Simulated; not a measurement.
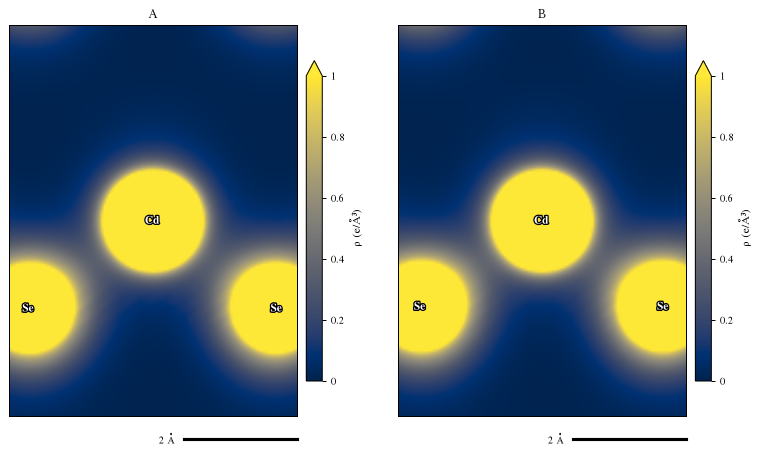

CdSe. The valence electron density of two cells that differ in size, on the (11̄0) plane of each (indices in the axes of the calculation cell), at one length scale and on one colour scale: A has 29.7 Å³ an atom and B 28.0.

Space group F-43m; a structure from a database of computed crystals, not necessarily the ambient phase.

All numbers below come from an electronic-structure code, DFT PBE, scalar-relativistic, plane waves, PAW.

The density is the valence pseudo-density of a PAW calculation; it isn't the true density close to the nuclei.

The larger cell:

```
Cd Se
1.0
     0.00000    3.09841    3.09841
     3.09841    0.00000    3.09841
     3.09841    3.09841    0.00000
Cd Se
1 1
Direct
  0.00000 0.00000 0.00000
  0.75000 0.75000 0.75000
```

The smaller cell: a = 4.292 Å, b = 4.292 Å, c = 4.292 Å, α = 60.00°, β = 60.00°, γ = 60.00°.

Question: What does the compression do to the bonding and the properties?

Answer: From the larger cell to the smaller, Cd–Se goes from 2.68 to 2.63 Å, and the density at its midpoint from 0.36 to 0.39 e/Å³; the pressure goes from 0.0 to 3.2 GPa; the Kohn–Sham gap goes from 0.49 eV to 0.62 eV.

Wall times with 2 atoms in the input: PBE single point, 4.9 s on one thread of Arm Neoverse V2; PBE cell relaxation, 14 s on 2 threads of Arm Neoverse V1. Each time covers all that its run computed. The hosts were shared, so the times are rough. The program was a development build.
